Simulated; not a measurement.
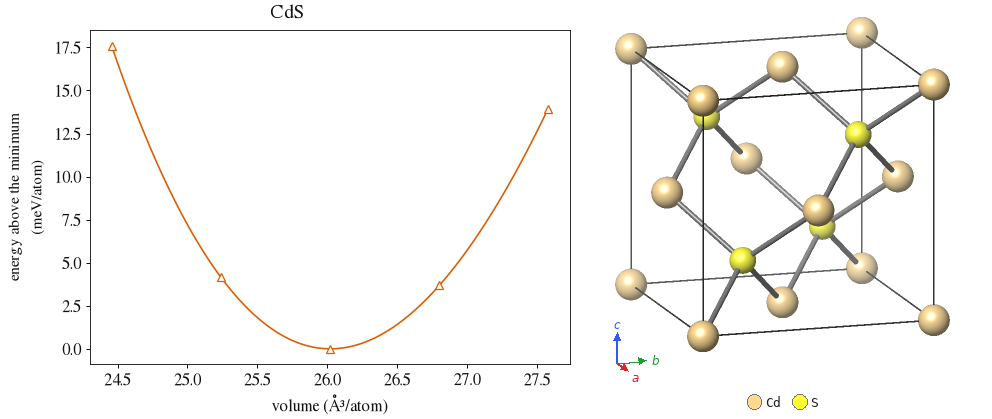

The plot gives the computed energy above the minimum against volume for CdS, space group F-43m (No. 216). The conventional cell is drawn beside the plot.

Starting cell:
```xyz
2
Lattice="0.0000 2.9632 2.9632 2.9632 0.0000 2.9632 2.9632 2.9632 0.0000" Properties=species:S:1:pos:R:3 pbc="T T T"
Cd    0.0000    0.0000    0.0000
S     1.4816    1.4816    1.4816
```

Method: third-order Birch-Murnaghan fit to density functional energies at scaled volumes of the given relaxed cell, shape and atoms relaxed at each volume (as far as symmetry leaves them free); energies count from the fitted minimum; plane waves with PAW datasets, Γ-centred k mesh. Level: PBE, no spin polarisation.

| setting | value |
| --- | --- |
| wave cutoff | 420 eV |
| k mesh | 8×8×8 |
| occupations | Gaussian |
| smearing width | 0.02 eV |

From this curve and the settings, what does the calculation give for the pressure and gap on the k mesh at the same points?

The pressure falls from 3.82 GPa at volume 24.458 Å³/atom to −2.72 GPa at 27.580 Å³/atom, and changes sign near 26.02 Å³/atom. The gap on the k mesh stays open and runs from 1.176 eV at volume 24.458 Å³/atom to 0.911 eV at 27.580 Å³/atom.

```tsv
volume (Å³/atom)	pressure (GPa)	gap on the k mesh (eV)
24.458	3.82	1.176
25.238	1.75	1.108
26.019	0.01	1.042
26.799	-1.47	0.976
27.580	-2.72	0.911
```

Wall time of the runs with 2 atoms in the input, where recorded: PBE cell relaxation, 4.4 s on 2 threads of Arm Neoverse V2; PBE single point (4 runs), 4.8 to 5.6 s each on one thread of Intel Xeon at 2.5 GHz (Skylake/Cascade Lake). The times give a sense of scale, and aren't a controlled comparison. The hosts were shared with other jobs. The program was a development build.
